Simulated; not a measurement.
Start from this file.

```
CELL_PARAMETERS angstrom
5.73184 0.00000 0.00000
0.00000 5.73184 0.00000
0.00000 0.00000 5.73184
ATOMIC_POSITIONS crystal
Zn 0.00000 0.00000 0.00000
Se 0.25000 0.25000 0.25000
Zn 0.00000 0.50000 0.50000
Se 0.25000 0.75000 0.75000
Zn 0.50000 0.00000 0.50000
Se 0.75000 0.25000 0.75000
Zn 0.50000 0.50000 0.00000
Se 0.75000 0.75000 0.25000
```

Q: Interpret the file: composition, symmetry and coordination.

A: The formula is ZnSe. Space group: F-43m (No. 216). Lattice: face-centred cubic. In terms of structure types, this is zinc blende (sphalerite type). Content of the cell: 4 Zn, 4 Se (Z = 4). The polyhedra are ZnSe4 tetrahedra; they share corners. The coordination shell of Zn holds four Se in a tetrahedral arrangement at 2.48 Å. About every Se there are four Zn in a tetrahedral arrangement at 2.48 Å. The bonds build a three-dimensional framework.

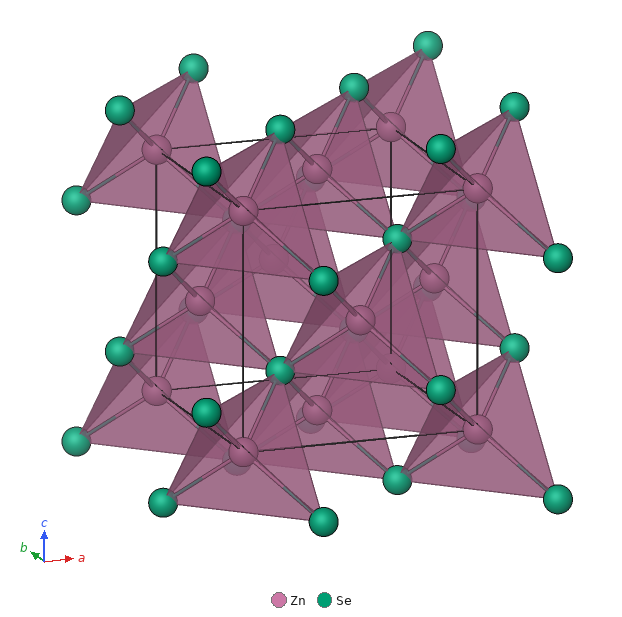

Polyhedral representation of a periodic structure, projected slightly off an axis. Lines trace the edges of the conventional unit cell. A few atoms beyond the faces are included. Colours: zinc pink, selenium teal.

Starting structure: a structure as deposited in the Crystallography Open Database. Earlier steps of the study may have refined or changed the cell and positions. It was run through an electronic-structure code as a DFT input.

Run time: a run of the PBE single point behind this (6 atoms in its input) took 18 s (wall time) on 2 threads of Intel Xeon Platinum 8259CL (Skylake/Cascade Lake), with a peak memory of 0.66 GiB. Command: `dft run input.yaml --threads 2 --pin off --max-ram 5120MiB --backend cpu --events-out ev --progress --plain --runs-dir out`. The host was shared, so the time is rough. The program was a development build.
